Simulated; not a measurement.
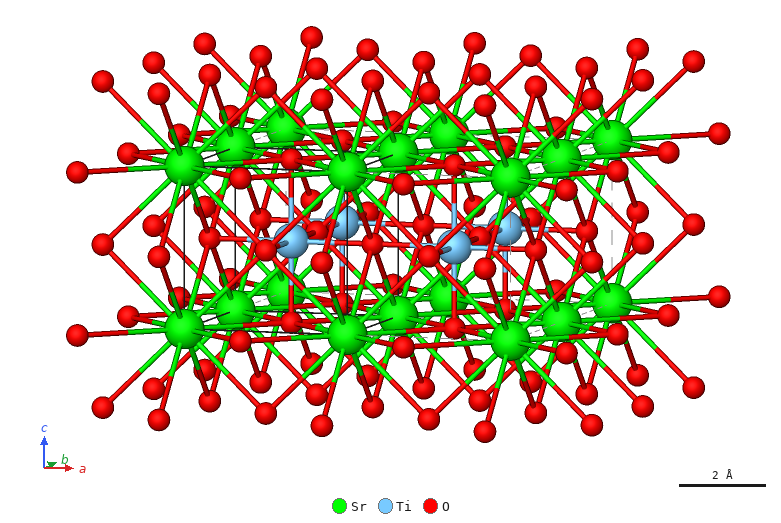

The image is a ball-and-stick drawing of a crystal, viewed slightly off an axis. The solid frame is a single conventional unit cell within a 2×2×1 block. A few atoms beyond the faces are included.

SrTiO$_{3}$, space group P4/mmm (No. 123), a = 4.01 Å, b = 4.01 Å, c = 3.85 Å, α = 90.00°, β = 90.00°, γ = 90.00°.

All computed values are from DFT r2SCAN, scalar-relativistic, plane waves, PAW. Settings: E_cut = 500 eV, a 7×7×7 k-point grid, Gaussian smearing of 0.02 eV, no spin polarisation.

What is the electronic character?

A semiconductor at this level, with a gap of 2.12 eV, indirect; the smallest direct gap is 2.51 eV.

What is the pressure at this volume?

The computed pressure is -5.9 GPa (stretched: it would shrink). The stress isn't hydrostatic: its largest component is 8.8 GPa in size.

The structure was taken from a structure based on an entry of the Materials Project. The cell was then strained or its atoms displaced on purpose. The program was used for an electronic-structure calculation on it.

At this level of theory the cell isn't at rest (stretched, at -6 GPa), so its distances can differ from those at equilibrium, the more so the softer the solid.

Run time: the r2SCAN single point behind this (5 atoms in its input) needed 2.2 s of wall time on 8 threads of Intel Xeon 6975P-C (Granite Rapids), with a peak memory of 0.63 GiB. Command: `dft run input.yaml --threads 8 --pin off --max-ram 20480MiB --backend cpu --events-out ev --progress --plain --runs-dir out`. The host was shared, so the time is rough. The program was a development build.
